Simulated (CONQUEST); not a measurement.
**Energy of Sc along an even scaling of the cell**

System: Sc (P6₃/mmc, 4 atoms in the cell).
Method: Kohn-Sham DFT of a periodic cell, PBE, PseudoDojo NC PBE, no spin polarisation (CONQUEST 1.3).

The 7 runs differ only in the geometry, by an even scaling of the cell at fixed fractional positions. The structure derives from an entry of the Crystallography Open Database.

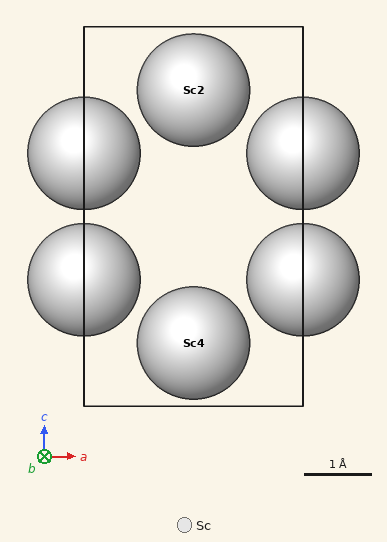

Figure 1. The structure of run 4 (spheres-only view of the cell of the calculation, along the b axis; atoms are numbered from 1 in the order of the input).

### Input of run 4
```
IO.Title Sc
IO.Coordinates coords.dat
IO.FractionalAtomicCoords T
IO.Iprint 2
IO.Iprint_init 1
General.NumberOfSpecies 1
General.PseudopotentialType hamann
AtomMove.TypeOfRun static
AtomMove.FullStress T
Grid.PointsAlongX 36
Grid.PointsAlongY 60
Grid.PointsAlongZ 60
DM.SolutionMethod diagon
Diag.MPMesh T
Diag.GammaCentred T
Diag.MPMeshX 8
Diag.MPMeshY 5
Diag.MPMeshZ 5
Diag.kT 0.00183747
minE.SCTolerance 1e-6
SC.MaxIters 100
IO.AtomChargeOutput T
%block ChemicalSpeciesLabel
1 44.960 Sc
%endblock
```

Command:
```bash
OMP_NUM_THREADS=1 Conquest
```

Lattice vectors (Å) and fractional positions of run 4:
```
   3.309000    0.000000    0.000000
   0.000000    5.273300    0.000000
   0.000000    0.000000    5.731356
Sc  0.000000  0.750000  0.333333
Sc  0.500000  0.750000  0.833333
Sc  0.000000  0.250000  0.666667
Sc  0.500000  0.250000  0.166667
```

Run 6 has the same physical settings and fractional positions; its lattice vectors (Å) are:
```
   3.352544    0.000000    0.000000
   0.000000    5.342693    0.000000
   0.000000    0.000000    5.806777
```

### Results, with one run withheld

```tsv
run	volume per atom (Å³)	free energy per atom, from the lowest run given (meV)	pressure (GPa)
1	23.502	14.85	3.64
2	24.002	5.84	2.17
3	24.502	1.07	0.93
4	25.002	0.00	−0.24
5	25.502	2.49	−1.36
6	26.002	?	?
7	26.502	16.80	−3.17
```

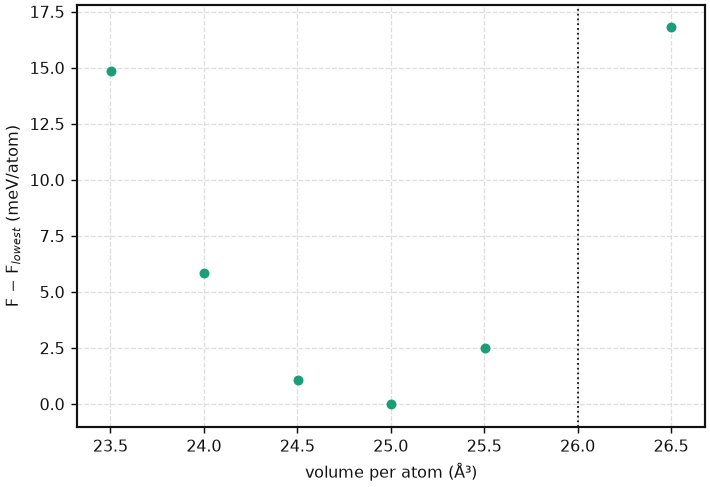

Figure 2. Free energy per atom of the runs given; the dotted line marks run 6.

Estimate the energy of run 6 from the others.

A cubic polynomial in V^(−2/3) (the Birch–Murnaghan form), fitted to the 6 runs given, misses them by at most 0.03 meV per atom. With x = V^(−2/3) − 0.11758 Å⁻², it reads F = −0.013016 + 404.62 x + 7.1931e+05 x² − 2.2553e+06 x³ (meV per atom). At run 6 it gives 8.17 meV per atom, and the run itself gives 8.25. The slope of the fit gives a pressure −dF/dV of −2.31 GPa there, and the run prints −2.29 GPa. The fit has its minimum at 24.892 Å³ per atom, where V d²F/dV² gives 56.8 GPa. Cell shape and fractional positions are held, so this is the stiffness under even scaling; the relaxed bulk modulus wasn't computed.

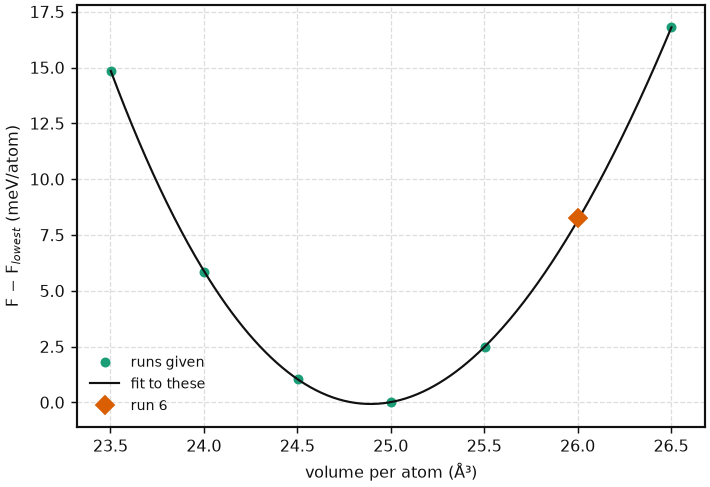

Figure 3. The fit and the withheld run.

### Some lines of the output (run 6)
```
[...]
          DFT Total Energy                 :      -193.525908275110510 Ha
          Free Energy (E-TS)               :      -193.543988763036111 Ha
          DFT Total Energy                 :      -193.541264561457922 Ha
          Free Energy (E-TS)               :      -193.544086637462499 Ha
          DFT Total Energy                 :      -193.541268293656174 Ha
          Free Energy (E-TS)               :      -193.544121353053782 Ha
          DFT Total Energy                 :      -193.541268625580045 Ha
          Free Energy (E-TS)               :      -193.544120845139048 Ha
          DFT Total Energy                 :      -193.541268697710677 Ha
          Free Energy (E-TS)               :      -193.544120602804895 Ha
          DFT Total Energy                 :      -193.541268353324057 Ha
      | Free Energy as E-TS      =      -193.544120602804895 Ha
      |* DFT total energy        =      -193.541268353324057 Ha
    force: Average pressure:     -2.28817862 GPa
```

Notes: With a small basis of atomic orbitals these values can differ much from converged plane-wave results.

Timing: 7 timed runs behind this (PBE equation of state) took 61 to 69 s of wall time each (median 67 s), on one thread of Intel Xeon Platinum 8581C (Emerald Rapids). The hosts were shared with other jobs, which can slow a run.
